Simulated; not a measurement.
A series of calculations on ScAg2

**1. Relaxation**

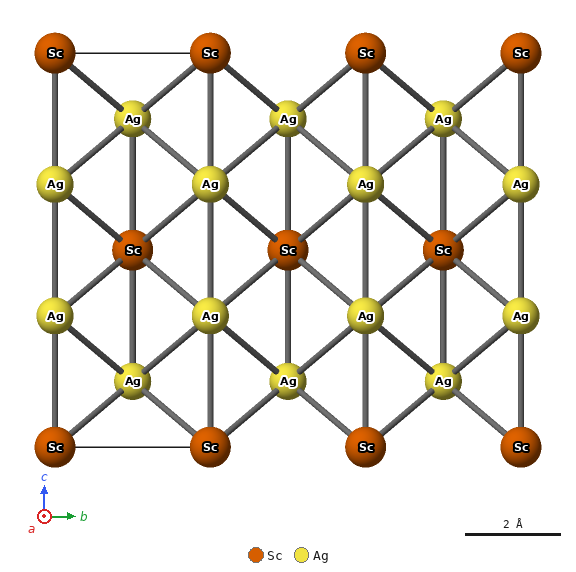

Crystalline ScAg$_{2}$ (set up in I4/mmm), before the relaxation. The picture is a ball-and-stick view of the conventional cell (2 times the calculation's cell), repeated 1 × 3 × 1 with one cell outlined, seen along the a axis. Lengths and directions refer to the drawn axes.

Case: relaxed at 30 GPa.

Method: DFT PBEsol, scalar-relativistic, plane waves, PAW.

Input file:
```yaml
crystal:
  lattice:
    - [-1.639302216, 1.639302216, 4.1583274828]
    - [1.639302216, -1.639302216, 4.1583274828]
    - [1.639302216, 1.639302216, -4.1583274828]
  atoms:
    - { symbol: Sc, position: [0.0, 0.0, 0.0] }
    - { symbol: Ag, position: [0.6669380444, 0.6669380444, 0.0] }
    - { symbol: Ag, position: [0.3330619556, 0.3330619556, 0.0] }
basis:
  ecutwfc: 420
kpoints:
  mp_grid: { grid: [18, 18, 18] }
hamiltonian:
  xc: pbesol
scf:
  occupations: { method: gaussian, width: 0.1 }
output:
  forces: true
  stress: true
  eigenvalues: true
relax:
  adjacent_minimum: "off"
  f_tol: 0.008
  max_steps: 50
  cell: { stress_tol: 0.08, p_target: 30.0 }
```

### Where does the relaxation end?

No atom moves by more than 0.005 Å relative to the cell. Cell: a = b 3.279 → 3.278 Å (0.0 %), c 8.317 → 8.371 Å (+0.7 %). Volume +0.6 %. Some distances before and after: Sc1–Ag2 2.770 → 2.789 Å, Ag2–Ag3 2.777 → 2.793 Å, Ag2–Ag3 (another image) 2.699 → 2.704 Å. The space group stays I4/mmm (No. 139). After 3 accepted moves (4 points after the start) the energy has fallen by 17.7 meV per atom. With the target pressure of 30 GPa, the enthalpy E + pV changes by −0.7 meV per atom. Largest force component: 0.022 eV/Å at the start, 0.0021 eV/Å at the end. The pressure goes from 31.52 to 30.00 GPa. At 1 point the geometry stayed and the basis and grid were re-selected for the new cell (energy shift of less than 0.05 meV per atom at most each time).

Step by step:

```
step  E − E(0), meV/atom  largest force component, eV/Å  pressure, GPa  volume, Å³/atom                      note
   0                0.00                         0.0217          31.52           14.900                          
   1              -38.26                         0.0072          28.24           15.104                          
   2              -18.50                         0.0051          29.93           14.995                          
   3              -17.70                         0.0021          30.00           14.991                          
   4              -17.73                         0.0021          30.00           14.991  same geometry, new basis
```

**2. Relaxation**

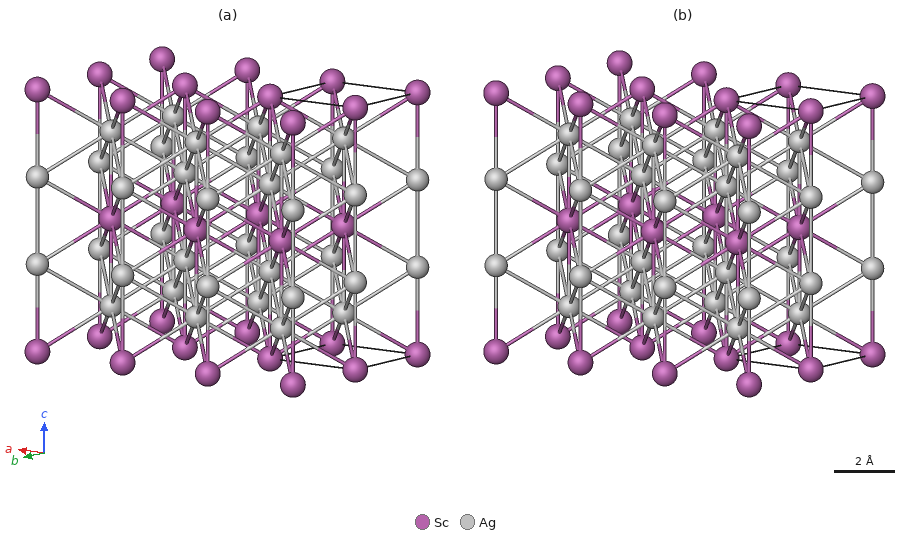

The structure of solid ScAg2 (set up in I4/mmm) before (left) and after (right) a relaxation, at one scale.

A ball-and-stick model of the conventional cell (2 times the calculation's cell), repeated 3 × 2 × 1 with one cell outlined, seen from a free direction. Lengths and directions refer to the drawn axes.

Theory: DFT PBEsol, scalar-relativistic, plane waves, PAW. Settings: plane-wave cutoff 420 eV; k-point mesh 16 × 16 × 16; occupations gaussian; smearing width 0.1 eV; no spin polarisation; cell and atoms relaxed; force threshold 0.005 eV/Å; at most 80 steps.

**Describe what moved and what it gained.**

The atoms keep their places relative to the cell (all moves are under 0.005 Å). Cell: a = b 3.538 → 3.504 Å (−1.0 %), c 8.926 → 8.805 Å (−1.4 %). Volume −3.3 %. Some distances before and after: Ag–Sc 2.976 → 2.933 Å, Ag–Ag 2.975 → 2.938 Å, Ag–Ag 2.911 → 2.878 Å, Ag–Sc 2.911 → 2.880 Å. The space group stays I4/mmm (No. 139). The energy falls by 19.6 meV per cell of the calculation in 2 accepted moves (4 points after the start). Largest force component: 0.0076 eV/Å at the start, 0.0017 eV/Å at the end. The pressure goes from −3.25 to 0.00 GPa. The line search rejected the trial step at point 1 of the run, counted from 0. At 1 point the geometry stayed and the basis and grid were re-selected for the new cell (energy shift of 0.4 meV per cell of the calculation at most each time). The run took of the order of 2.5 core-minutes on a shared host.

**3. Series**

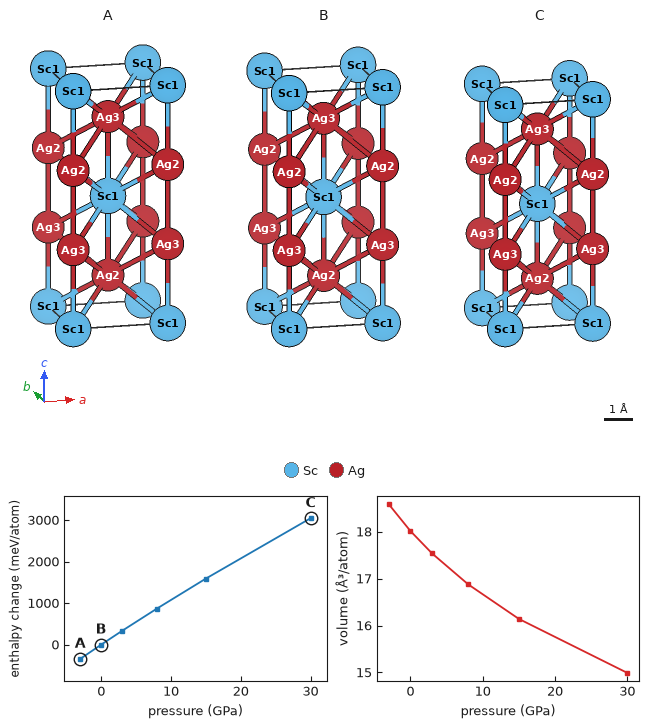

Members of a series of calculations on solid ScAg₂ (set up in I4/mmm), marked on the first curve. A ball-and-stick model of the conventional cell (2 times the calculation's cell), seen slightly off an axis. Lengths and directions refer to the drawn axes.

Computed with DFT PBEsol, scalar-relativistic, plane waves, PAW. Settings: plane-wave cutoff 420 eV; occupations gaussian; smearing width 0.1 eV; no spin polarisation. The k-mesh is chosen for each cell (16×16×16, 18×18×18).

Question: How does the crystal respond to pressure?

Answer: The structure is relaxed at several pressures. A (pressure −3.0 GPa): enthalpy change −342 meV/atom, volume 18.58 Å³ per atom. B (pressure 0.0 GPa): enthalpy change 0.0 meV/atom, volume 18.01 Å³ per atom. C (pressure 30.0 GPa): enthalpy change 3043 meV/atom, volume 14.99 Å³ per atom. The rest compares A with C. The drawn cell changes as follows: a = b 3.544 → 3.278 Å (−7.5 %), c 8.879 → 8.371 Å (−5.7 %); the volume changes by −19.3 %. Among the bonded contacts that change: Ag–Ag 2.910 → 2.704 Å, Ag–Sc 2.910 → 2.706 Å, Ag–Sc 2.959 → 2.789 Å.
